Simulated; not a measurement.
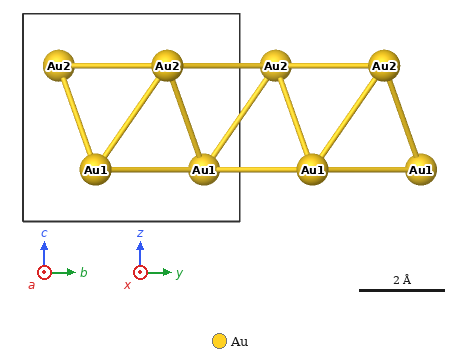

A crystal of Au (Cmcm): the ratio of the cell's length along z to its lengths across, counted as 1 for the reference, is changed at fixed volume (a c/a path), with the atoms kept at their fractional coordinates. x, y and z are the Cartesian axes of the input. The picture shows the reference cell. The picture is a ball-and-stick view of the conventional cell (2 times the calculation's cell), repeated 2 × 2 × 1 with one cell outlined, seen along the a axis. Lengths and directions refer to the drawn axes.

Computed with DFT PBEsol, scalar-relativistic, plane waves, PAW. (plane-wave cutoff 420 eV; k-point mesh 22 × 22 × 12; occupations gaussian; smearing width 0.15 eV; no spin polarisation). Energies (free energies at the smearing named) are counted from the cell as listed in its source, which wasn't relaxed.

```xyz
2
Lattice="1.4113 -2.5559 0.0000 1.4113 2.5559 0.0000 0.0000 0.0000 4.8932" Properties=species:S:1:pos:R:3 pbc="T T T"
Au    1.4113   -0.8451    1.2233
Au    1.4113    0.8451    3.6699
```

Give the energy at each point (the relative ratio: 0.80, 0.85, 0.92, 0.96, 1.00, 1.05, 1.10, 1.20, 1.30).

```
axial ratio over its reference value  ΔE (meV/atom)
                                0.80          104.9
                                0.85           56.1
                                0.92           13.9
                                0.96            2.0
                                1.00            0.0
                                1.05           10.7
                                1.10           34.5
                                1.20          125.3
                                1.30          257.8
```

The lowest computed point lies at the relative ratio 1.00 (0.0 meV/atom). The unrelaxed reference is under a pressure of −5.3 GPa. The distortion keeps the space group Cmcm. At the relative ratio 1.30 the cell of the drawing goes a 2.823 → 2.586 Å, b 5.112 → 4.684 Å, c 4.893 → 5.828 Å.

Time and hardware: 9 of the runs behind this (PBEsol single point; inputs of 2 atoms) needed 13 to 21 s of wall time each (median 14 s), on one thread of Intel Xeon 6975P-C (Granite Rapids). Launch command: `dft run input.yaml --threads 1 --pin off --max-ram 2560MiB --backend cpu --events-out ev --progress --plain --runs-dir out`. The hosts were shared, so the times are rough. The program was a development build.
